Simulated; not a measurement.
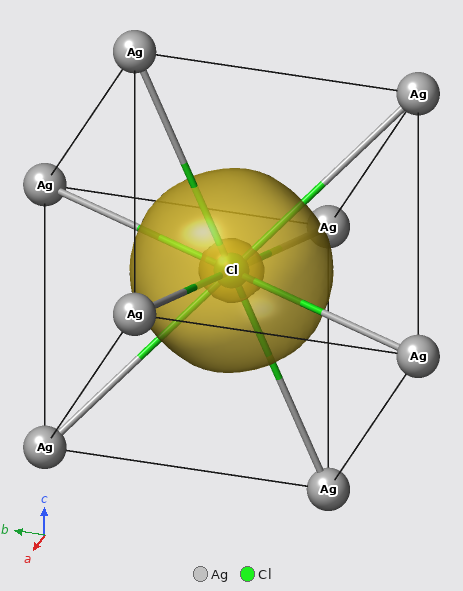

*AgCl. Isosurface of the electron localisation function at 0.65 (yellow), seen at an oblique angle. Only the valence region is drawn (cores and ρ < 0.01 e/Å³ removed). Sticks mark near contacts.*

Space group Pm-3m; a cell that goes back to a database of computed crystals (as listed there, or changed since), not necessarily the ambient phase.

Level of theory: DFT PBEsol, scalar-relativistic, plane waves, PAW.

In a PAW calculation such maps are meaningful between the atoms, not at the nuclei.

**Describe the localisation domains.**

The surface consists of one region wrapped around Cl (its valence shell), counted in one cell of 2 atoms. Any copies at cell faces, edges or corners count once. Along the contacts the grid gives the following. Ag–Cl (2.88 Å): the ELF peaks at about 0.85 in the valence shell of Cl, 0.8 Å from its nucleus, and drops to about 0.10 between the two atoms (no shared electron pair shows on this line).

A run of the PBEsol cell relaxation behind this (2 atoms in its input) needed 2.7 s on 4 threads of Arm Neoverse V2, with a peak memory of 0.34 GiB. The host was shared with other jobs. The program was a development build.
